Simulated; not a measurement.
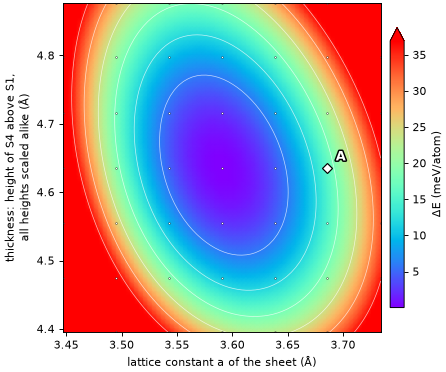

A two-dimensional sheet of GaS (4 atoms in the cell). The lattice constant and the thickness of a sheet are varied, nothing relaxed. First axis: lattice constant a of the sheet (both vectors scaled alike). Second axis: thickness: height of S4 above S1, all heights scaled alike. The scan uses a 7 × 7 grid. Points are written as (first, second). All energies are given in meV/atom relative to the lowest grid point. These are results of DFT PBE+D3(BJ), scalar-relativistic, plane waves, PAW, not measurements. Settings: cutoff 420 eV, k-mesh 9×9×1, gaussian smearing 0.02 eV, no spin polarisation.

Drawn: a smooth colour map with a few white contour lines, dots at the grid points, one colour for all values above the top of the scale, the point A. Between grid points the surface is interpolated.

Which way does the force act at A, and how strong is it?

A, at (3.686 Å, 4.636 Å), is not a stationary point. The computed force is 330 meV/atom for each Å towards smaller values of the first coordinate and 41 meV/atom for each Å towards smaller values of the second coordinate.

Cost: the run behind this (4 atoms in its input) took 8.8 min of wall time on one thread of Arm Neoverse V1. Command: `dft run input.yaml --threads 1 --pin off --max-ram 3072MiB --backend cpu --events-out ev --progress --plain --runs-dir out`. The host was shared, so the time is rough. The program was a development build.
